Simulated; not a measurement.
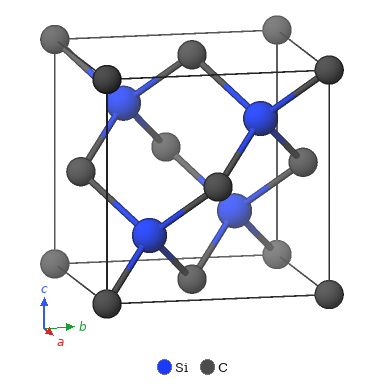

System: SiC, space group F-43m (No. 216). The picture shows the conventional cell.

Structure:
```yaml
crystal:
  lattice:
    - [0.00000, 2.18990, 2.18990]
    - [2.18990, 0.00000, 2.18990]
    - [2.18990, 2.18990, 0.00000]
  atoms:
    - { symbol: Si, position: [0.25000, 0.25000, 0.25000] }
    - { symbol: C, position: [0.00000, 0.00000, 0.00000] }
```

Calculation: volume, enthalpy and cell of a crystal along a series of hydrostatic pressures at zero temperature, keeping its symmetry; changes are against the given cell; the k mesh follows the cell and the gap; plane waves with PAW datasets, Γ-centred k mesh. Level: PBE, no spin polarisation.

- wave cutoff: 420 eV
- occupations: Gaussian
- k mesh at zero pressure: 10×10×10
- smearing width at zero pressure: 0.02 eV

Predict the volume change against applied pressure. The applied pressure takes the values −3, 0, 3, 8, 15, 30, 60 GPa.

The volume change falls from 1.47 % at applied pressure −3 GPa to −17.65 % at 60 GPa.

```json
{"applied pressure (GPa)": "-3", "volume change (%)": "1.47"}
{"applied pressure (GPa)": "0", "volume change (%)": "0.00"}
{"applied pressure (GPa)": "3", "volume change (%)": "-1.40"}
{"applied pressure (GPa)": "8", "volume change (%)": "-3.47"}
{"applied pressure (GPa)": "15", "volume change (%)": "-6.05"}
{"applied pressure (GPa)": "30", "volume change (%)": "-10.71"}
{"applied pressure (GPa)": "60", "volume change (%)": "-17.65"}
```

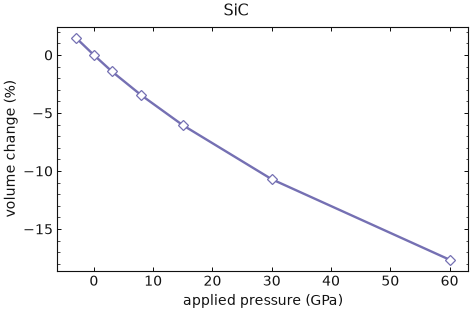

Limits of the calculation: a crossing between the sampled k points may be missed.

Cost: 7 timed runs behind this (inputs of 2 atoms) took 2.6 to 4.6 s of wall time each (median 3.8 s), on 1 to 4 threads of Arm Neoverse V1 or Intel Xeon Platinum 8488C (Sapphire Rapids). Among them: PBE cell relaxation, 3.3 s on 4 threads. Launch command of the longest: `dft run input.yaml --threads 1 --pin off --max-ram 2560MiB --backend cpu --events-out ev --progress --plain --runs-dir out`. The hosts were shared with other jobs. The program was a development build.
